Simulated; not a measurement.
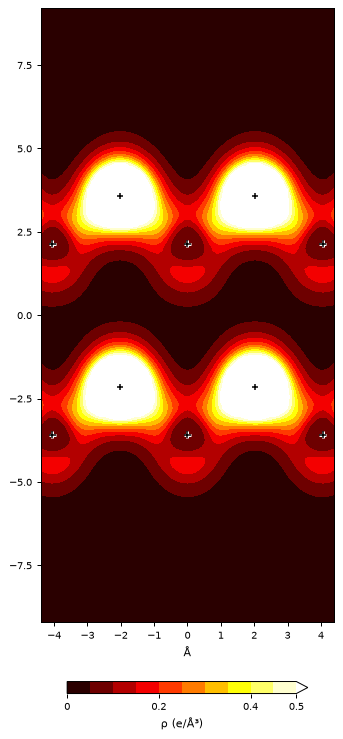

The valence pseudo-density on a plane through atoms (crosses mark nuclei in the plane).

These are results of DFT PBE, scalar-relativistic, plane waves, PAW, not measurements.

Candidates:
A. AlAs (slab), a = 4.05 Å, b = 4.05 Å, c = 25.02 Å, α = 90.00°, β = 90.00°, γ = 90.00°. Not relaxed (largest force 0.4 eV/Å).
B. Si, a = 5.47 Å, b = 5.47 Å, c = 5.47 Å, α = 90.00°, β = 90.00°, γ = 90.00°. Space group Fd-3m.
C. Cu, a = 2.57 Å, b = 2.57 Å, c = 4.19 Å, α = 90.00°, β = 90.00°, γ = 120.00°. Space group P6₃/mmc; a cell that goes back to a database of computed crystals (as listed there, or changed since), not necessarily the ambient phase; computed without spin polarisation.

Question: Which candidate gave the map?

Answer: Candidate A: AlAs on the (100) plane of the calculation cell, a cut from vacuum to vacuum, which holds Al and As. Al–As (2.48 Å): the density is about 0.45 e/Å³ at the midpoint.

Wall-clock times: PBE cell relaxation (2 atoms), 8.6 s; PBE single point (2 runs, 2 to 8 atoms), 4.3 to 40 s each. They ran on one thread of various AMD EPYC, Arm Neoverse and Intel Xeon processors. Each time covers all that its run computed. The hosts were shared with other jobs. The program was a development build.
